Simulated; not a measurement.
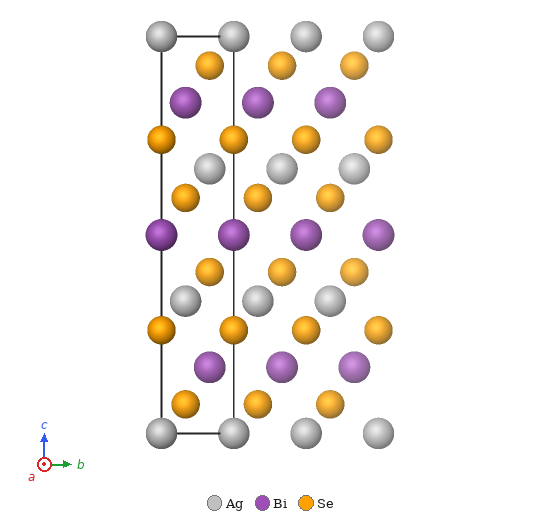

Projection along an edge of the hexagonal mesh, stacking direction c upwards. Every atom sits on one of the three columns of the mesh; call them A, B, C in the order in which they first turn up. The sequence starts with the first layer at or above the cell's origin.

AgBiSe2: a calculation's input that goes back to an entry of the Crystallography Open Database (an earlier step may have relaxed or displaced it).

**Read off the stacking sequence over one period.**

Ag(A) – Se(B) – Bi(C) – Se(A) – Ag(B) – Se(C) – Bi(A) – Se(B) – Ag(C) – Se(A) – Bi(B) – Se(C) (twelve layers in 19.79 Å).

**How are the Se layers alone stacked?**

Se layers alone: BACBAC, the cubic close-packed type.

**Which positions between or in the Se layers do the other atoms fill?**

Bi: three octahedral sites; Ag: three octahedral sites in each hexagonal cell.

A run of the PBE single point behind this (4 atoms in its input) needed 17 s (wall time) on 2 threads (processor not recorded). The program was a development build.
